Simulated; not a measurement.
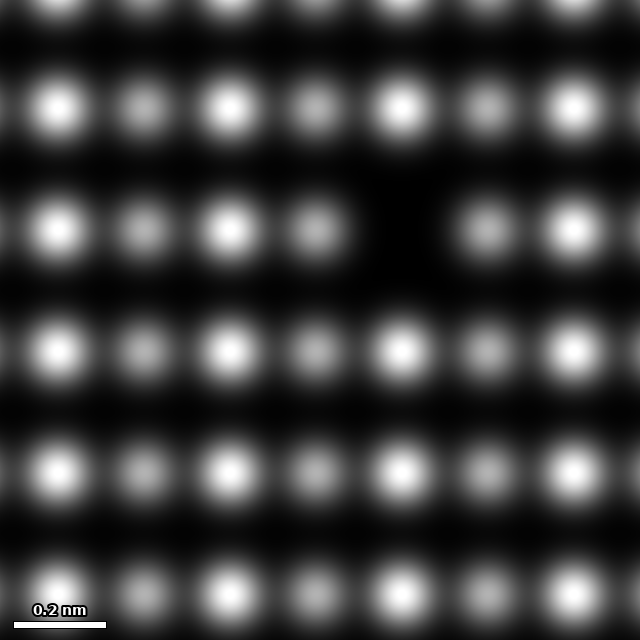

HAADF-like image of TbTl (Pm-3m, No. 221) along [110]. Simulated incoherent Z contrast: every atom adds Z^1.7 spread by a probe of 1.15 Å full width; channelling and multiple scattering are left out.

The sample is 1 repeat (5.3 Å) thick. One point defect was put into the perfect crystal, without relaxing the atoms around it. Brightness is counted from the darkest point of the image. Host structure: the geometry given to an electronic-structure calculation, possibly off equilibrium.

### Where is the defect (in Å from the left and the top edge), and what does its contrast suggest?

At about 9 Å from the left and 5 Å from the top. The column has all but vanished there, which points to a vacancy or a much lighter atom. The column holds 1 atom (Tl) through the sample, and one Tl atom is missing, so its peak vanishes.

The run behind this (4 atoms in its input) took 6.7 s of wall time on 2 threads of AMD EPYC 9R45 (Zen 5), with a peak memory of 0.67 GiB. The host was shared with other jobs. The program was a development build.
